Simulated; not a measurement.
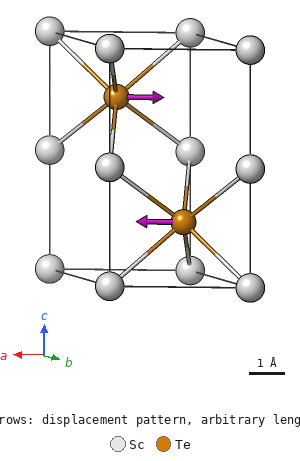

One vibrational mode of a crystal of ScTe at the zone centre. The purple arrows are the displacements of the atoms (eigenvector over the root of the mass), of arbitrary overall length and sign. A ball-and-stick model of the cell of the calculation, seen from a free direction.

These are results of an electronic-structure code, DFT PBE, scalar-relativistic, plane waves, PAW, not measurements. Set-up: plane-wave cutoff 420 eV; k-point mesh 12 × 12 × 8; occupations fermi dirac; smearing width 0.15 eV; no spin polarisation.

The frequencies depend somewhat on the k-mesh and the smearing.

> What mode is this, and where does it lie in the spectrum?

This is the E₂g mode (doubly degenerate; one member of the set is drawn) at 3.37 THz, the lowest optical level, Raman-active by symmetry. The Sc atoms stay at rest; atoms of one kind move against one another, with no net shift of their sublattice.

Run time: the PBE phonon run behind this took 15 min (wall time) on one thread of AMD EPYC 9R45 (Zen 5), with a peak memory of 2.3 GiB. The host was shared, and the program was a development build.
